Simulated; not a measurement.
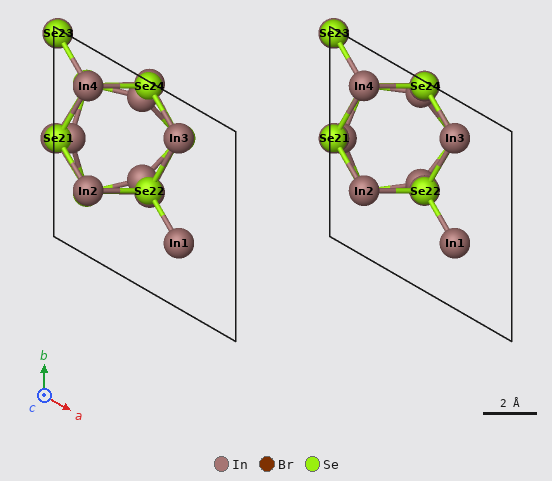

Two geometries of a defect cell of composition In16Se15Br (cell charge −1), drawn at one scale. One is the start of a relaxation, the other its converged end. Style: ball-and-stick. Shown: the cell of the calculation (origin shifted), along the c axis.

Computed with DFT PBE+D3(BJ), scalar-relativistic, plane waves, PAW. Settings: plane-wave cutoff 420 eV; k-point mesh 3 × 3 × 2; occupations gaussian; smearing width 0.02 eV; mesh shifted by (0, 0, 0.5); no spin polarisation; atoms relaxed in a fixed cell; force threshold 0.025 eV/Å; at most 45 steps.

> Which of the two is the end point?

The left one is the relaxed one. Case: Br on a Se site (f), charge -1, atoms relaxed at the host's cell. Over 6 accepted moves (7 points after the start) the energy falls by 0.201 eV per cell of the calculation. Largest force component: 0.28 eV/Å at the start, 0.01 eV/Å at the end. The line search rejected the trial step at point 6 of the run, counted from 0. The largest moves, 0.19 Å, are those of In atoms. By element the largest moves are In 0.19 Å, Se 0.15 Å, Br 0.14 Å. The cell stays as it was. Some distances before and after: Br–In 2.885 → 3.009 Å, In–Se 2.650 → 2.676 Å, In–In 2.799 → 2.804 Å. Bond angles that change, for instance: In–In–Se 124.4° → 134.4°, In–Se–In 83.1° → 73.1°, In–In–Br 108.6° → 99.1°.

Limits of the set-up: the periodic images lie only 8.1 Å apart, so the values are limited by the cell's size; the cell is charged, on a uniform background, and energies carry no finite-size correction.

Time and hardware: the PBE+D3(BJ) relaxation behind this (32 atoms in its input) took 4.5 min (wall time) on 4 threads of Intel Xeon 6975P-C (Granite Rapids), with a peak memory of 4.6 GiB. The command was `dft run input.yaml --threads 4 --pin off --max-ram 10240MiB --backend cpu --events-out ev --progress --plain --runs-dir out`. The machine was shared, so the time is rough. The program was a development build.
